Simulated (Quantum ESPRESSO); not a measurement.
## Projected density-of-states run, with input and output: Ag (part 3 of 3)

The same run, continued: Ag (2 atoms in the cell); Kohn-Sham DFT of a periodic cell, optB88-vdW, PseudoDojo 0.4.1 SR PBE standard, no spin polarisation (Quantum ESPRESSO 7.5); cutoff 1115.67 eV, 6×6×3 k-mesh, fermi-dirac of 0.2 eV. The structure derives from an entry of the Crystallography Open Database.

Geometry of the input (Å; fractional positions):
```
2.9242  -0.0102  -0.0206
-1.4710  2.5475  -0.0023
-0.0337  -0.0239  4.7901
Ag 0.3415  0.6699  0.2510
Ag 0.6585  0.3301  0.7490
```

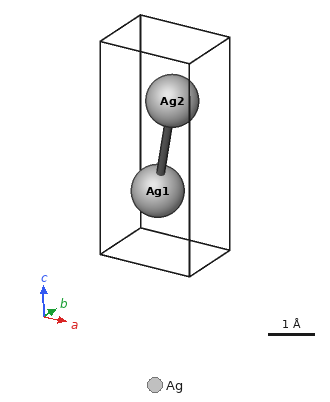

Fig. 1: The structure (ball-and-stick view of the cell of the calculation, seen slightly off an axis; atoms are numbered from 1 in the order of the input). An atom can appear more than once, as a periodic image.

Results in brief

| quantity | value |
| --- | --- |
| outcome | converged |
| space group (tolerance 0.01 Å) | C2/m (12) |
| electrons treated | 38 |
| free energy | −8445.8179 eV |
| Fermi energy | 16.355 eV |
| gap on the k-point mesh | none (metallic) |
| pressure | 0.18 GPa |
| largest force (length of the vector) | 0.056 eV/Å |
| wall time | 4.1 min |
| peak memory | 0.3 GiB |

Notes

Further notes kept with the run: potentials made for another functional. Points of doubt noted for this run: coarse mesh; potentials made for another functional.

Hardware: one thread of AMD EPYC 9R45 (Zen 5). The host was shared with other jobs.
